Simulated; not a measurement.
# LiNbO2: single-point calculation (part 1 of 2)

System: LiNbO2 (P6₃/mmc, 32 atoms in the cell).
Method: DFT PBE, scalar-relativistic, plane waves, PAW, no spin polarisation.

The structure derives from an entry of the Crystallography Open Database. Figures and captions count atoms from 1; the log counts them from 0 in places.

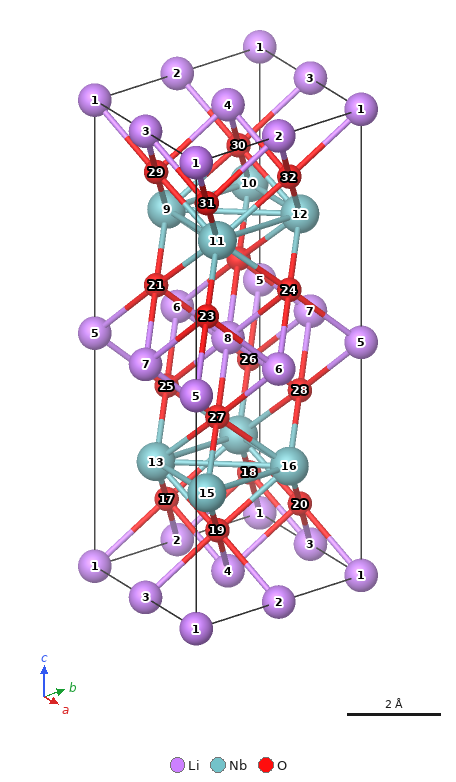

*The input geometry (ball-and-stick view of the cell of the calculation, seen slightly off an axis; atoms are numbered from 1 in the order of the input). An atom can appear more than once, as a periodic image.*

Results in brief

```csv
quantity,value
outcome,converged
space group (tolerance 0.01 Å),P6₃/mmc (194)
electrons treated,224
free energy,−47171.1326 eV
Fermi energy,14.563 eV
gap on the k-point mesh,1.60 eV
largest force (length of the vector),1.310 eV/Å
hardware,"4 threads of Intel Xeon (Granite Rapids), 32 GiB of memory available, shared host"
wall time,0.96 s (CPU time 3.3 s)
peak memory,0.94 GiB
```

Notes

Warnings of the run: the structure was made exactly symmetric.

Input file
```yaml
crystal:
  lattice:
    - [5.842, 0.0, 0.0]
    - [-2.921, 5.05932, 0.0]
    - [0.0, 0.0, 10.459]
  atoms:
    - { symbol: Li, position: [0.0, 0.0, 0.0] }
    - { symbol: Li, position: [0.0, 0.5, 0.0] }
    - { symbol: Li, position: [0.5, 0.0, 0.0] }
    - { symbol: Li, position: [0.5, 0.5, 0.0] }
    - { symbol: Li, position: [0.0, 0.0, 0.5] }
    - { symbol: Li, position: [0.0, 0.5, 0.5] }
    - { symbol: Li, position: [0.5, 0.0, 0.5] }
    - { symbol: Li, position: [0.5, 0.5, 0.5] }
    - { symbol: Nb, position: [0.166667, 0.333333, 0.75] }
    - { symbol: Nb, position: [0.166667, 0.833333, 0.75] }
    - { symbol: Nb, position: [0.666667, 0.333333, 0.75] }
    - { symbol: Nb, position: [0.666667, 0.833333, 0.75] }
    - { symbol: Nb, position: [0.333333, 0.166667, 0.25] }
    - { symbol: Nb, position: [0.333333, 0.666667, 0.25] }
    - { symbol: Nb, position: [0.833333, 0.166667, 0.25] }
    - { symbol: Nb, position: [0.833333, 0.666667, 0.25] }
    - { symbol: O, position: [0.166667, 0.333333, 0.1285] }
    - { symbol: O, position: [0.166667, 0.833333, 0.1285] }
    - { symbol: O, position: [0.666667, 0.333333, 0.1285] }
    - { symbol: O, position: [0.666667, 0.833333, 0.1285] }
    - { symbol: O, position: [0.333333, 0.166667, 0.6285] }
    - { symbol: O, position: [0.333333, 0.666667, 0.6285] }
    - { symbol: O, position: [0.833333, 0.166667, 0.6285] }
    - { symbol: O, position: [0.833333, 0.666667, 0.6285] }
    - { symbol: O, position: [0.166667, 0.333333, 0.3715] }
    - { symbol: O, position: [0.166667, 0.833333, 0.3715] }
    - { symbol: O, position: [0.666667, 0.333333, 0.3715] }
    - { symbol: O, position: [0.666667, 0.833333, 0.3715] }
    - { symbol: O, position: [0.333333, 0.166667, 0.8715] }
    - { symbol: O, position: [0.333333, 0.666667, 0.8715] }
    - { symbol: O, position: [0.833333, 0.166667, 0.8715] }
    - { symbol: O, position: [0.833333, 0.666667, 0.8715] }
basis:
  ecutwfc: 420
  fft_grid_basis: typed
kpoints:
  mp_grid: { grid: [3, 3, 1] }
hamiltonian:
  xc: pbe
  pseudopotentials: { kind: paw }
scf:
  occupations: { method: gaussian, width: 0.05 }
output:
  forces: true
  stress: false
  eigenvalues: true
  bader: false
  write_density: true
  volumetric_format: npy
```

Run as:
```bash
dft run input.yaml --threads 4 --pin off --max-ram 10240MiB --backend cpu --events-out ev --progress --plain --runs-dir out
```

Log
```
Warning: the atoms were moved onto the symmetric positions of the space group found under crystal.symmetry.tolerance 1.0e-5 (fractional; no operation is sought that the atoms, as they stand in a round, miss by more than twice it, and no atom is moved by as much as it), and the run uses the moved positions. Before a round's move an operation carried an atom to 5.84e-6 Å from where it should land, the largest such distance. Atom 8 (counting from 0) moved farthest, by 3.37e-6 Å; the longest move in fractions of the cell, of whichever atom, is 0.04 of the tolerance, in 1 round. To run the atoms as typed, lower crystal.symmetry.tolerance until the operations that they miss are no longer found, or set crystal.symmetry.detect: false (a key that needs symmetry detection or time reversal refuses this as the deck is read). The positions used, in the order of the run's atom list: position: [0.0, 0.0, 0.0]; position: [0.0, 0.5, 0.0]; position: [0.5, 0.0, 0.0]; position: [0.5, 0.5, 0.0]; position: [0.0, 0.0, 0.5]; position: [0.0, 0.5, 0.5]; position: [0.5, 0.0, 0.5]; position: [0.5, 0.5, 0.5]; position: [0.16666666666666666, 0.33333333333333337, 0.75]; position: [0.16666666666666666, 0.8333333333333334, 0.75]; position: [0.6666666666666666, 0.33333333333333337, 0.75]; position: [0.6666666666666666, 0.8333333333333334, 0.75]; position: [0.33333333333333337, 0.16666666666666666, 0.25]; position: [0.33333333333333337, 0.6666666666666666, 0.25]; position: [0.8333333333333334, 0.16666666666666666, 0.25]; position: [0.8333333333333334, 0.6666666666666666, 0.25]; position: [0.16666666666666666, 0.33333333333333337, 0.1285]; position: [0.16666666666666666, 0.8333333333333334, 0.1285]; position: [0.6666666666666666, 0.33333333333333337, 0.1285]; position: [0.6666666666666666, 0.8333333333333334, 0.1285]; position: [0.33333333333333337, 0.16666666666666666, 0.6285]; position: [0.33333333333333337, 0.6666666666666666, 0.6285]; position: [0.8333333333333334, 0.16666666666666666, 0.6285]; position: [0.8333333333333334, 0.6666666666666666, 0.6285]; position: [0.16666666666666666, 0.33333333333333337, 0.3715]; position: [0.16666666666666666, 0.8333333333333334, 0.3715]; position: [0.6666666666666666, 0.33333333333333337, 0.3715]; position: [0.6666666666666666, 0.8333333333333334, 0.3715]; position: [0.33333333333333337, 0.16666666666666666, 0.8715]; position: [0.33333333333333337, 0.6666666666666666, 0.8715]; position: [0.8333333333333334, 0.16666666666666666, 0.8715]; position: [0.8333333333333334, 0.6666666666666666, 0.8715]; The lattice was moved too: crystal.lattice keeps the space group found at crystal.symmetry.tolerance 1.0e-5 only nearly: the operation that it misses by the most changes a squared length by the fraction 1.40e-7. The run uses the lattice that is a stretch of the typed one, with no rotation, onto the one that keeps every operation to a double's rounding (on a very oblique basis the stretch itself rounds by more); the deck's lattice vector that moved farthest moved by 2.36e-7 Å. To run the lattice as typed, set crystal.symmetry.tolerance under 1.39e-7, the least fraction by which an operation that the lattice misses changes a squared length (the same key also sets how far an atom may lie from its image, so lowering it can lose operations that the atoms keep only within it), or set crystal.symmetry.detect: false, as for the atoms. crystal.lattice made exact, in Å and degrees: [[5.841999763916462, 0.0, 0.0], [-2.920999881958231, 5.059320204454349, 0.0], [0.0, 0.0, 10.459]]. Pasted over the deck's crystal.lattice, beside positions in fractional coordinates, it runs the same cell (given as lengths and angles, that cell in the form's own orientation, a rigid turn of the misfit's size from the one run here, for which a checkpoint.post_process_only pass over this run's state can be refused: where this run relaxes nothing, give such a pass this deck's own crystal.lattice, as typed; behind a relaxation, as crystal.lattice, the state's own cell, identity.cell in its checkpoint.json), and a matrix so pasted ends this notice, except on a very skew basis of the lattice, where the rounding of the pasted numbers themselves can read as a misfit: the cell is then moved again, and that move is told again. The lattice as run is in this notice's lattice.as_run_ang field (Run.prep()["deck_notices"] in Python, the deck_notice line of an events file, deck_notices of dft run --dry-run=json, or deck_notices in record.json in the deck's checkpoint.write directory).
Engine: dft, x86_64-unknown-linux-gnu
Pseudopotentials: kind: paw
Pseudopotential: Li, paw, valence charge 3, recommended cutoff 420 eV (normal), Li.paw
Pseudopotential: Nb, paw, valence charge 13, recommended cutoff 420 eV (normal), Nb.paw
Pseudopotential: O, paw, valence charge 6, recommended cutoff 420 eV (normal), O.paw
Functional definition: PBE
  parameter kappa = 0.804
  parameter beta = 0.06672455060314922
  exchange = pbe_x(kappa = kappa, mu = beta*pi^2/3)
  correlation = pbe_c(beta = beta)
Crystal: 32 atoms, lattice volume = 309.132 Å³
Basis set: ecut = 420 eV, 6035 PW (Γ), exchange–correlation on 80×80×144 points (8 copies of the dense FFT grid, shifted against one another)
Bands: 144, of which v1, the nominal top of the filled ones, is band 112 counted from 1 (111 counted from 0)
Symmetry: 96 space group operations
Space group: P63/mmc (ITA 194), of the structure as read, at distance tolerance 6.8e-5 Å
k-points: 3 of 9
Non-local potential: Li, projectors of the file, l = 0: 3, l = 1: 2, l = 2: 1
Non-local potential: Nb, projectors of the file, l = 0: 3, l = 1: 2, l = 2: 2, l = 3: 1
Non-local potential: O, projectors of the file, l = 0: 2, l = 1: 2, l = 2: 1
PAW form: soft (Blöchl's): semilocal exchange-correlation on the pseudo side does not see the compensation charge
PAW one-centre angular grid: Li, 110 points (default); XC on 64 Gauss nodes
PAW one-centre angular grid: Nb, 590 points (default); XC on 64 Gauss nodes
PAW one-centre angular grid: O, 110 points (default); XC on 64 Gauss nodes
Initial density: superposition of atomic densities (neutral atoms: chi_scale 0, normalization atom), corrected by the library's trained network
Initial wavefunctions: pseudopotential atomic-orbital guess
Functional: x = pbe(κ = 0.804, μ = 0.2195149727645171), c = pbe(β = 0.06672455060314922)
SCF iter   1: F=—  HF=-47171.121037 eV  |F-HF|=—  |Δ(HF+E_count)|=         —  Δρ=8.80e-3  dr2=1.03e-1  ethr=1.77e-3  ⟨swp⟩=5.7  Hψ=1737  notcnv=0
preconditioner: auto → Resta (q_TF=auto, 2.586 Å⁻¹)  ε∞=5.7  [insulator: Δε(μ)=1.578 eV  Ē_g=11.679 eV  σ=0.050 eV  W_gap=1.00  n_scr=98 (ndim 8)  ℏωp=25.3 eV  f_vac=0.000  D(μ)=0.00/eV (n_scr^D=0)  ε∞_Penn≈5.7]
SCF iter   2: F=—  HF=-47171.124227 eV  |F-HF|=—  |Δ(HF+E_count)|=   3.19e-3  Δρ=4.42e-3  dr2=2.59e-2  ethr=4.61e-5  ⟨swp⟩=1.7  Hψ=502  notcnv=0  defer=9
SCF iter   3: F=—  HF=-47171.132176 eV  |F-HF|=—  |Δ(HF+E_count)|=   7.95e-3  Δρ=5.68e-4  dr2=7.74e-4  ethr=1.16e-5  ⟨swp⟩=2.0  Hψ=510  notcnv=0
automatic band count: iteration 3 solves 130 bands in place of 144: the levels show a gap, and the empty bands left out lie too high to hold charge; the band table lists the bands solved (type scf.n_extra_bands for more)
SCF iter   4: F=—  HF=-47171.132587 eV  |F-HF|=—  |Δ(HF+E_count)|=   4.12e-4  Δρ=1.33e-4  dr2=5.35e-5  ethr=3.45e-7  ⟨swp⟩=2.0  Hψ=516  notcnv=0
SCF iter   5: F=—  HF=-47171.132591 eV  |F-HF|=—  |Δ(HF+E_count)|=   4.08e-6  Δρ=3.73e-5  dr2=3.05e-6  ethr=2.39e-8  ⟨swp⟩=2.0  Hψ=547  notcnv=0
SCF iter   6: F=—  HF=-47171.132593 eV  |F-HF|=—  |Δ(HF+E_count)|=   1.07e-6  Δρ=6.35e-6  dr2=1.35e-7  ethr=1.36e-9  ⟨swp⟩=2.0  Hψ=515  notcnv=0
SCF iter   7: F=-47171.132593 eV  HF=-47171.132593 eV  |F-HF|=1.11e-9  |Δ(HF+E_count)|=   2.99e-8  Δρ=1.39e-6  dr2=5.90e-9  ethr=4.46e-11  ⟨swp⟩=9.3  Hψ=1495  notcnv=0
SCF 1 converged in 7 iterations: F = -47171.132593 eV  dr2 = 5.90e-9
  greatest PAW one-centre occupation: 1.000 electrons in one spin orbital (limit 2), on the Li atom at site 7 (counted from 0), in its partial waves of l = 0
```

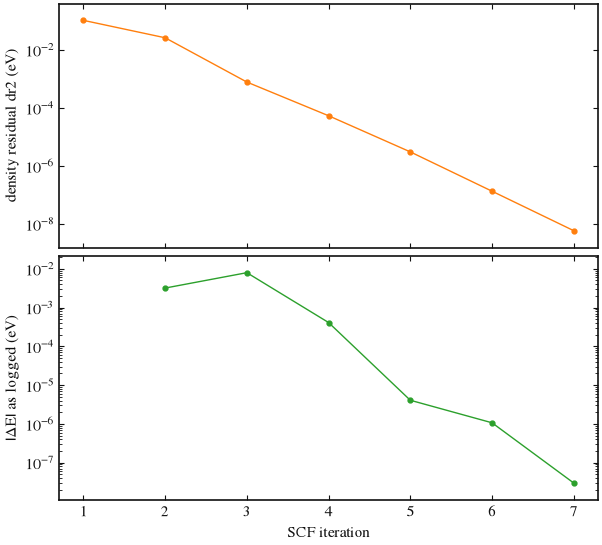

*Convergence of the self-consistent field: density residual dr2 and size of the energy change against the SCF iteration.*

The residual falls at every step.

```
SCF converged after 7 iterations
Free energy (F): -47171.132593 eV
Harris-Foulkes:  -47171.132593 eV  (|F-HF|=1.11e-9)
Internal energy: -47171.132593 eV  (E = F + TS)
E sigma→0 (E₀):  -47171.132593 eV
Fermi energy:    14.562913 eV
--- Per-component energies (eV) ---
  E_band       = -1346.410965
  E_kinetic    = 6186.494850
  E_local      = -13593.292645  (includes V_loc(G=0)·N_el)
  E_nonlocal   = 1445.449135
  E_hartree    = 4748.176375
  E_xc         = -2694.205785
  E_vxc        = -3352.777557  (∫ρ·V_xc dr)
  E_paw        = -27281.943539  (= ΣΔE_a)
  E_vpaw       = -1528.676776  (= ΣTr[D̂ρ^β])
  E_aug_tail   = 0.039750  (compensation charges beyond the density's cutoff)
  E_ewald      = -15981.850734
  E_smearing   = -0.000000  (= −TS)
  E_closure    = -0.000000  (closes the sum)
  Σ components = -47171.132593   (vs F -47171.132593, Δ=0.00e0)
```
